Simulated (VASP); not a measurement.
# WTe₂: geometry relaxation (part 2 of 2)

Continued. System: WTe₂ (12 atoms in the cell). Method: Kohn-Sham DFT of a periodic cell, PBE, VASP PAW PBE potentials, materialsproject (VASP 6.6.1); cutoff 600 eV, 8×5×2 k-mesh, fermi-dirac of 0.05 eV. The structure derives from an entry of the Crystallography Open Database. The run did not end well.

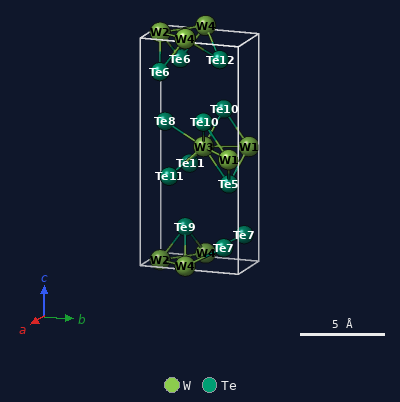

The starting structure (ball-and-stick view of the cell of the calculation, seen slightly off an axis; atoms are numbered from 1 in the order of the input).

Parts of OUTCAR, continued:
```
 k-point     2 :       0.1250    0.0000    0.0000
  band No.  band energies     occupation
      1     -66.3290      2.00000
      2     -66.3290      2.00000
      3     -66.2976      2.00000
      4     -66.2976      2.00000
      5     -30.6933      2.00000
      6     -30.6933      2.00000
      7     -30.6771      2.00000
      8     -30.6771      2.00000
      9     -30.5928      2.00000
     10     -30.5928      2.00000
     11     -30.5023      2.00000
     12     -30.5023      2.00000
     13     -30.4482      2.00000
     14     -30.4482      2.00000
     15     -30.2824      2.00000
     16     -30.2824      2.00000
     17      -5.4057      2.00000
     18      -5.1648      2.00000
     19      -4.3765      2.00000
     20      -3.9686      2.00000
     21      -3.4287      2.00000
     22      -3.2656      2.00000
     23      -3.1992      2.00000
     24      -3.0149      2.00000
     25       1.6906      2.00000
     26       1.7669      2.00000
     27       1.9461      2.00000
     28       2.7163      2.00000
     29       2.8963      2.00000
     30       3.0584      2.00000
     31       3.5461      2.00000
     32       3.5608      2.00000
     33       4.1890      2.00000
     34       4.7216      2.00000
     35       4.8539      2.00000
     36       4.8910      2.00000
     37       5.0016      2.00000
     38       5.2484      2.00000
     39       5.3605      2.00000
     40       5.3879      2.00000
     41       5.9318      2.00000
     42       6.0342      2.00000
     43       6.0786      2.00000
     44       6.4878      2.00000
     45       6.6055      2.00000
     46       6.8577      2.00000
     47       6.8995      2.00000
     48       6.9015      2.00000
     49       7.3301      1.99996
     50       7.5308      1.99768
     51       7.6747      1.95958
     52       7.8695      0.99287
     53       7.9363      0.41152
     54       7.9420      0.37565
     55       9.2172      0.00000
     56       9.2359      0.00000
     57       9.3789      0.00000
     58       9.9670      0.00000
     59      10.0545      0.00000
     60      10.1614      0.00000
     61      10.2222      0.00000
     62      10.3514      0.00000

 k-point     3 :       0.2500    0.0000    0.0000
  band No.  band energies     occupation
      1     -66.3246      2.00000
      2     -66.3246      2.00000
      3     -66.3006      2.00000
      4     -66.3006      2.00000
      5     -30.7125      2.00000
      6     -30.7125      2.00000
      7     -30.7069      2.00000
      8     -30.7069      2.00000
      9     -30.5799      2.00000
     10     -30.5799      2.00000
     11     -30.5250      2.00000
     12     -30.5250      2.00000
     13     -30.4225      2.00000
     14     -30.4225      2.00000
     15     -30.2929      2.00000
     16     -30.2929      2.00000
     17      -4.8818      2.00000
     18      -4.6429      2.00000
     19      -4.0562      2.00000
     20      -3.6939      2.00000
     21      -3.2278      2.00000
     22      -3.1087      2.00000
     23      -2.9209      2.00000
     24      -2.7750      2.00000
     25       2.1838      2.00000
     26       2.3115      2.00000
     27       2.3398      2.00000
     28       2.8775      2.00000
     29       3.0435      2.00000
     30       3.3643      2.00000
     31       3.4525      2.00000
     32       3.4961      2.00000
     33       3.6749      2.00000
     34       4.0850      2.00000
     35       4.1787      2.00000
     36       4.4556      2.00000
     37       4.5963      2.00000
     38       4.6413      2.00000
     39       4.7749      2.00000
     40       5.1141      2.00000
     41       5.4463      2.00000
     42       5.6679      2.00000
     43       5.7480      2.00000
     44       5.8187      2.00000
     45       6.0174      2.00000
     46       6.1161      2.00000
     47       6.2936      2.00000
     48       6.4071      2.00000
     49       6.6524      2.00000
     50       7.0725      2.00000
     51       7.2846      1.99998
     52       7.5694      1.99499
     53       7.8026      1.57918
     54       8.2685      0.00067
     55       9.0442      0.00000
     56       9.2765      0.00000
     57       9.4317      0.00000
     58       9.5796      0.00000
     59       9.6174      0.00000
     60      10.0021      0.00000
     61      10.3245      0.00000
     62      10.3536      0.00000

 k-point     4 :       0.3750    0.0000    0.0000
  band No.  band energies     occupation
      1     -66.3184      2.00000
      2     -66.3183      2.00000
      3     -66.3054      2.00000
      4     -66.3054      2.00000
      5     -30.7416      2.00000
      6     -30.7416      2.00000
      7     -30.7314      2.00000
      8     -30.7314      2.00000
      9     -30.5646      2.00000
     10     -30.5646      2.00000
     11     -30.5391      2.00000
     12     -30.5391      2.00000
     13     -30.3897      2.00000
     14     -30.3897      2.00000
     15     -30.3166      2.00000
     16     -30.3166      2.00000
     17      -4.1086      2.00000
     18      -3.8857      2.00000
     19      -3.6274      2.00000
     20      -3.3511      2.00000
     21      -3.0352      2.00000
     22      -3.0045      2.00000
     23      -2.7385      2.00000
     24      -2.7029      2.00000
     25       2.4063      2.00000
     26       2.4087      2.00000
     27       2.6295      2.00000
     28       2.7118      2.00000
     29       2.7879      2.00000
     30       2.8741      2.00000
     31       3.1910      2.00000
     32       3.3890      2.00000
     33       3.7839      2.00000
     34       3.8860      2.00000
     35       3.9138      2.00000
     36       4.1508      2.00000
     37       4.2112      2.00000
     38       4.3882      2.00000
     39       4.4123      2.00000
     40       4.4876      2.00000
     41       4.8827      2.00000
     42       5.2539      2.00000
     43       5.4250      2.00000
     44       5.5154      2.00000
     45       5.6425      2.00000
     46       5.8501      2.00000
     47       5.9580      2.00000
     48       6.1110      2.00000
     49       6.4349      2.00000
     50       6.7075      2.00000
     51       6.7771      2.00000
     52       6.8239      2.00000
     53       8.5957      0.00000
     54       8.9207      0.00000
     55       9.1501      0.00000
     56       9.1790      0.00000
     57       9.4637      0.00000
     58       9.5717      0.00000
     59       9.6014      0.00000
     60       9.6258      0.00000
     61      10.0607      0.00000
     62      10.1225      0.00000

 k-point     5 :       0.5000    0.0000    0.0000
  band No.  band energies     occupation
      1     -66.3116      2.00000
      2     -66.3116      2.00000
      3     -66.3115      2.00000
      4     -66.3115      2.00000
      5     -30.7506      2.00000
      6     -30.7506      2.00000
      7     -30.7457      2.00000
      8     -30.7457      2.00000
      9     -30.5514      2.00000
     10     -30.5514      2.00000
     11     -30.5499      2.00000
     12     -30.5499      2.00000
     13     -30.3522      2.00000
     14     -30.3522      2.00000
     15     -30.3510      2.00000
     16     -30.3510      2.00000
     17      -3.4103      2.00000
     18      -3.4103      2.00000
     19      -3.2163      2.00000
     20      -3.2163      2.00000
     21      -3.0160      2.00000
     22      -3.0160      2.00000
     23      -2.9521      2.00000
     24      -2.9521      2.00000
     25       2.3796      2.00000
     26       2.3796      2.00000
     27       2.4262      2.00000
     28       2.4262      2.00000
     29       2.8507      2.00000
     30       2.8507      2.00000
     31       2.9864      2.00000
     32       2.9864      2.00000
     33       3.5695      2.00000
     34       3.5695      2.00000
     35       3.7545      2.00000
     36       3.7545      2.00000
     37       4.6573      2.00000
     38       4.6573      2.00000
     39       4.8487      2.00000
     40       4.8487      2.00000
     41       4.9549      2.00000
     42       4.9549      2.00000
     43       5.0603      2.00000
     44       5.0603      2.00000
     45       5.8925      2.00000
     46       5.8925      2.00000
     47       6.1515      2.00000
     48       6.1515      2.00000
     49       6.2267      2.00000
     50       6.2267      2.00000
     51       6.2569      2.00000
     52       6.2569      2.00000
     53       9.2275      0.00000
     54       9.2303      0.00000
     55       9.3983      0.00000
     56       9.4170      0.00000
     57       9.4713      0.00000
     58       9.5022      0.00000
     59       9.5209      0.00000
     60       9.5614      0.00000
     61       9.8137      0.00000
     62      10.0382      0.00000

 [... the levels of 18 k-points are left out ...]

 k-point    24 :       0.3750    0.2000    0.5000
  band No.  band energies     occupation
      1     -66.3183      2.00000
      2     -66.3183      2.00000
      3     -66.3054      2.00000
      4     -66.3054      2.00000
      5     -30.7425      2.00000
      6     -30.7425      2.00000
      7     -30.7320      2.00000
      8     -30.7320      2.00000
      9     -30.5645      2.00000
     10     -30.5645      2.00000
     11     -30.5388      2.00000
     12     -30.5388      2.00000
     13     -30.3886      2.00000
     14     -30.3886      2.00000
     15     -30.3165      2.00000
     16     -30.3165      2.00000
     17      -3.9417      2.00000
     18      -3.9417      2.00000
     19      -3.4273      2.00000
     20      -3.4273      2.00000
     21      -3.1314      2.00000
     22      -3.1314      2.00000
     23      -2.7471      2.00000
     24      -2.7471      2.00000
     25       2.0256      2.00000
     26       2.0256      2.00000
     27       2.6626      2.00000
     28       2.6626      2.00000
     29       2.9035      2.00000
     30       2.9035      2.00000
     31       3.3007      2.00000
     32       3.3007      2.00000
     33       3.6991      2.00000
     34       3.6991      2.00000
     35       4.2215      2.00000
     36       4.2215      2.00000
     37       4.3513      2.00000
     38       4.3513      2.00000
     39       4.5573      2.00000
     40       4.5573      2.00000
     41       5.2450      2.00000
     42       5.2450      2.00000
     43       5.6664      2.00000
     44       5.6664      2.00000
     45       5.8989      2.00000
     46       5.8989      2.00000
     47       6.1304      2.00000
     48       6.1304      2.00000
     49       6.3937      2.00000
     50       6.3937      2.00000
     51       6.7706      2.00000
     52       6.7706      2.00000
     53       8.7097      0.00000
     54       8.7098      0.00000
     55       9.3080      0.00000
     56       9.3094      0.00000
     57       9.4425      0.00000
     58       9.4445      0.00000
     59       9.8208      0.00000
     60       9.8500      0.00000
     61      10.1877      0.00000
     62      10.2193      0.00000

 [... further k-points ...]

------------------------ aborting loop because EDIFF is reached ----------------------------------------

  FORCE on cell =-STRESS in cart. coord.  units (eV):
  Direction    XX          YY          ZZ          XY          YZ          ZX
  --------------------------------------------------------------------------------------
  -------------------------------------------------------------------------------------
  Total        4.2894601      4.8995727      5.6820688      0.0000000      0.0000000      0.0000000
  in kB       22.2407673     25.4041891     29.4614162      0.0000000      0.0000000      0.0000000
  external PRESSURE =      25.7021242 kB  Pullay stress =       0.0000000 kB

 VOLUME and BASIS-vectors are now :
 -----------------------------------------------------------------------------
  energy-cutoff  :      600.00
  volume of cell :      309.00
      direct lattice vectors                 reciprocal lattice vectors
     3.496000000  0.000000000  0.000000000     0.286041190  0.000000000  0.000000000
     0.000000000  6.282000000  0.000000000     0.000000000  0.159184973  0.000000000
     0.000000000  0.000000000 14.070000000     0.000000000  0.000000000  0.071073205

 POSITION                                       TOTAL-FORCE (eV/Angst)
 -----------------------------------------------------------------------------------
      0.00000      5.65694      7.03500         0.000000     -0.092059     -0.027951
      1.74800      0.62506      0.00000         0.000000      0.092059     -0.027951
      1.74800      3.40107      7.24464         0.000000      0.130450      0.016164
      0.00000      2.88093      0.20964         0.000000     -0.130450      0.016164
      1.74800      5.02686      5.06520         0.000000      0.027059     -0.233653
      0.00000      1.25514     12.10020         0.000000     -0.027059     -0.233653
      0.00000      5.35038      1.55755         0.000000      0.011467      0.088524
      1.74800      0.93162      8.59255         0.000000     -0.011467      0.088524
      1.74800      2.23576      2.18226         0.000000      0.045753      0.200319
      0.00000      4.04624      9.21726         0.000000     -0.045753      0.200319
      0.00000      1.84754      5.67725         0.000000     -0.005805     -0.043403
      1.74800      4.43446     12.71225         0.000000      0.005805     -0.043403
 -----------------------------------------------------------------------------------
    total drift:                                0.000000      0.000000     -0.000235

  FREE ENERGIE OF THE ION-ELECTRON SYSTEM (eV)
  ---------------------------------------------------
  free  energy   TOTEN  =       -77.9477657856 eV

  energy  without entropy=      -77.9283949888  energy(sigma->0) =      -77.93808039

--------------------------------------- Ionic step        2  -------------------------------------------

 number of electron     104.0000004 magnetization

 Free energy of the ion-electron system (eV)
  ---------------------------------------------------
  ext. energy  EPLUGINS =         0.00000000
  ---------------------------------------------------
  free energy    TOTEN  =       -77.85812263 eV

  energy without entropy =      -77.83863100  energy(sigma->0) =      -77.84837681
```

The run was set up as follows.

INCAR:
```
SYSTEM = Te2W
PREC     = Accurate       ! precision mode
ENCUT    = 600            ! plane-wave cutoff, eV
EDIFF    = 1E-6           ! SCF threshold, eV
ISMEAR   = -1             ! smearing method
SIGMA    = 0.05           ! smearing width, eV
LREAL    = .FALSE.        ! projectors in reciprocal space
LASPH    = .TRUE.         ! aspherical terms in the spheres
NELM     = 80             ! most SCF steps
ALGO     = Fast           ! electronic algorithm
ISIF     = 3              ! what is computed and relaxed
LWAVE    = .FALSE.        ! write WAVECAR
LCHARG   = .FALSE.        ! write CHGCAR
GGA      = PE             ! functional
IBRION   = 2              ! ionic algorithm
NSW      = 40             ! ionic steps
EDIFFG   = -0.01          ! ionic threshold
```

KPOINTS:
```
Automatic mesh
0
G
  8 5 2
  0 0 0
```

POSCAR:
```
Te2W
1.0
    3.4960000000      0.0000000000      0.0000000000
    0.0000000000      6.2820000000      0.0000000000
    0.0000000000      0.0000000000     14.0700000000
W Te
4 8
Direct
    0.0000000000      0.9005000000      0.5000000000
    0.5000000000      0.0995000000      0.0000000000
    0.5000000000      0.5414000000      0.5149000000
    0.0000000000      0.4586000000      0.0149000000
    0.5000000000      0.8002000000      0.3600000000
    0.0000000000      0.1998000000      0.8600000000
    0.0000000000      0.8517000000      0.1107000000
    0.5000000000      0.1483000000      0.6107000000
    0.5000000000      0.3559000000      0.1551000000
    0.0000000000      0.6441000000      0.6551000000
    0.0000000000      0.2941000000      0.4035000000
    0.5000000000      0.7059000000      0.9035000000
```

Launched with:
```bash
cat potpaw_PBE.64/W_sv/POTCAR potpaw_PBE.64/Te/POTCAR > POTCAR
mpirun -np 1 vasp_std > vasp.out
```

Outcome:

| quantity | value |
| --- | --- |
| outcome | stopped at the time limit |
| space group (tolerance 0.01 Å) | Pmn2₁ (31) |
| hardware | 1 thread of Intel Xeon @ 2.50GHz (Skylake/Cascade Lake), 128 GiB of memory available, shared host |
| wall time | 56 min |

Diagnosis:

The run was cut off by its time limit, so the output is incomplete.
